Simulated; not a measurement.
Given this structure:

```
Ga P
1.0
     6.74231    0.00000    0.00000
     0.00000    3.89267    0.00000
    -2.24744    0.00000    3.17836
Ga P
2 2
Direct
  0.00000 0.00000 0.98073
  0.50000 0.50000 0.98073
  0.75000 0.50000 0.75000
  0.25000 0.00000 0.75000
```

### Say what kind of structure these coordinates give.

The material is GaP. It belongs to space group Cm (No. 8) and has a base-centred monoclinic lattice. Counting shared atoms by their share gives 2 Ga, 2 P, or 4 atoms. The polyhedra are GaP4 tetrahedra; they share corners. Each Ga atom is coordinated by four P in a tetrahedral arrangement at 2.32 to 2.45 Å. About every P there are four Ga in a tetrahedral arrangement at 2.32 to 2.45 Å. The bonds build a three-dimensional framework.

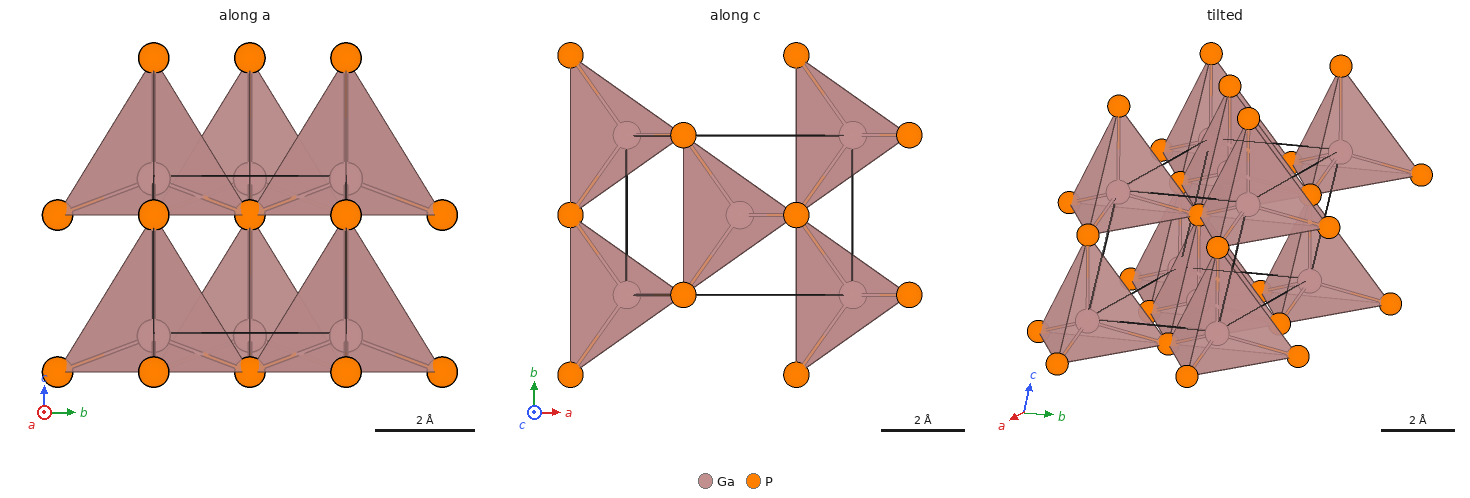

We look at a polyhedral model of the crystal along the a axis, along the c axis and slightly off an axis. The conventional unit cell is drawn as a box. Some atoms of the next cells are drawn as well. Colours: gallium pink, phosphorus orange.

Starting structure: a structure as deposited in the Crystallography Open Database. The cell was then strained or its atoms displaced on purpose. It was run through an electronic-structure code as a DFT input.

The PBE single point behind this (2 atoms in its input) took 11 s (wall time) on one thread of Intel Xeon Platinum 8259CL (Skylake/Cascade Lake), with a peak memory of 0.48 GiB. Command: `dft run input.yaml --threads 1 --pin off --max-ram 2560MiB --backend cpu --events-out ev --progress --plain --runs-dir out`. The host was shared, and the program was a development build.
